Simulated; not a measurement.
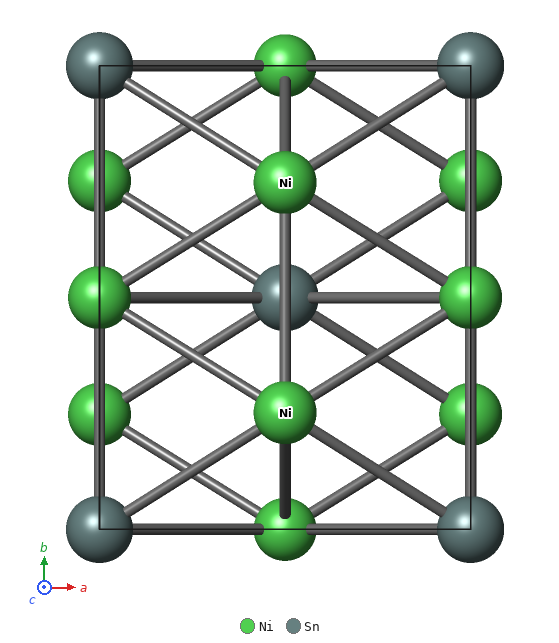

Ball-and-stick representation of a periodic structure, projected along the c axis. The lines enclose the conventional unit cell; boundary atoms appear with their images.

The box has a = 4.22 Å, b = 5.28 Å, c = 4.50 Å, α = 90.00°, β = 90.00°, γ = 90.00°.

Treated as bonds: Ni–Ni up to 2.81 Å, Ni–Sn up to 2.91 Å (cut-off distances).

Determine the stoichiometry.

Ni3Sn. The cell holds 6 Ni, 2 Sn, counting shared atoms by their share.

In how many dimensions do the bonds extend?

The bonds build a three-dimensional framework.

The initial geometry was a structure listed in the Materials Project. Earlier steps of the study, as a rule a relaxation of our own, may have changed the cell and positions, so they can lie some per cent off the listed ones. The program was used for an electronic-structure calculation on it.

At this level of theory the run's own cell isn't at rest (compressed, at 7 GPa), so its distances can differ from those at equilibrium, the more so the softer the solid.

The PBE single point behind this (8 atoms in its input) needed 13 s of wall time on 2 threads of Intel Xeon at 2.5 GHz (Skylake/Cascade Lake), with a peak memory of 0.53 GiB. The host was shared with other jobs. The program was a development build.
